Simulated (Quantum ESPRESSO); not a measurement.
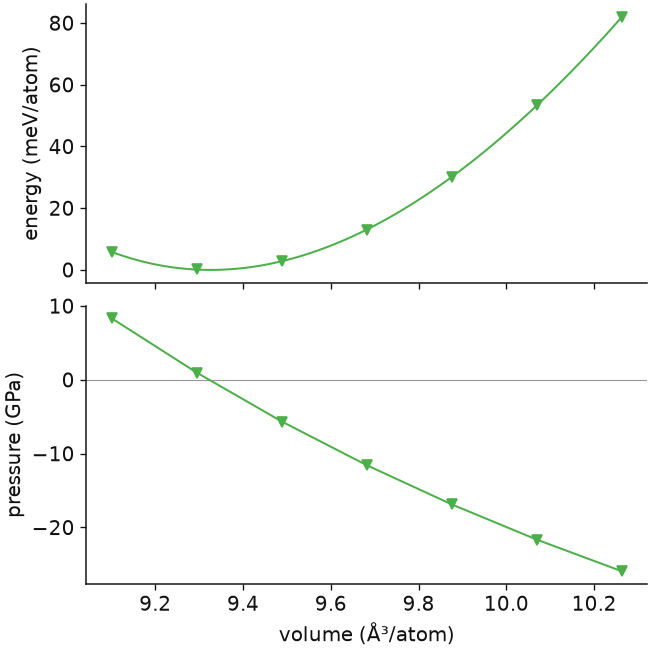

**Figure.** Energy and pressure against volume for Cr₂C, space group P-3m1 (No. 164).

A third-order Birch–Murnaghan fit gives V0 = 9.33 Å³/atom, B0 = 330 GPa and B′ = 4.2. The energy is 5.84 meV/atom at volume 9.10 Å³/atom and 81.90 meV/atom at 10.26 Å³/atom; the lowest computed point is at volume 9.29 Å³/atom (0.12 meV/atom), and no other minimum shows. The pressure falls from 8.32 GPa at volume 9.10 Å³/atom to −25.93 GPa at 10.26 Å³/atom, and changes sign near 9.32 Å³/atom.

Computed with Quantum ESPRESSO 7.5: plane-wave DFT, collinear spins; energies at scaled volumes of the given cell, shape and fractions fixed, counted from the fit's minimum, third-order Birch-Murnaghan fit. Level: LDA, collinear spin.

- k mesh: 11×11×6
- occupations: Fermi–Dirac
- smearing width: 0.05 eV
- potentials: GBRV 1.5 LDA
- wave cutoff: 612.3 eV
- density cutoff: 4898 eV

Cell as given: a = 2.816 Å, b = 2.816 Å, c = 4.231 Å, α = 90.00°, β = 90.00°, γ = 120.00°; 3 atoms.

Note: the atomic fractions, and in a volume scan the shape, are frozen while scaling, which makes layered, chain and framework solids too stiff.

Input of the run:
```
&CONTROL
  calculation = 'scf'
  prefix = 'pwscf'
  outdir = './tmp'
  pseudo_dir = './pseudo'
  tprnfor = .true.
  tstress = .true.
  disk_io = 'nowf'
/
&SYSTEM
  ibrav = 0
  nat = 3
  ntyp = 2
  ecutwfc = 45
  ecutrho = 360
  nbnd = 27
  occupations = 'smearing'
  smearing = 'fd'
  degauss = 0.00367493
  nspin = 2
  starting_magnetization(1) = 0.2143
  starting_magnetization(2) = 0
/
&ELECTRONS
  conv_thr = 6d-10
  electron_maxstep = 120
  mixing_beta = 0.3
/
ATOMIC_SPECIES
Cr    51.9961 cr_lda_v1.5.uspp.F.UPF
C     12.0110 c_lda_v1.2.uspp.F.UPF
CELL_PARAMETERS angstrom
   2.8155361820    0.0000000000    0.0000000000
  -1.4077680910    2.4383258589    0.0000000000
   0.0000000000    0.0000000000    4.2309159700
ATOMIC_POSITIONS crystal
Cr     0.3333333333    0.6666666667    0.7532927000
Cr     0.6666666667    0.3333333333    0.2467073000
C      0.0000000000    0.0000000000    0.5000000000
K_POINTS automatic
11 11 6 0 0 0
```

Run as:
```bash
OMP_NUM_THREADS=1 mpirun -n 2 pw.x -nk 2 -in pw.in > pw.out
```

Run time: the LDA equation of state behind this (3 atoms in its input) took 12 min of wall time on 2 MPI ranks of Intel Xeon at 2.5 GHz (Skylake/Cascade Lake). The host was shared with other jobs, which can slow a run.
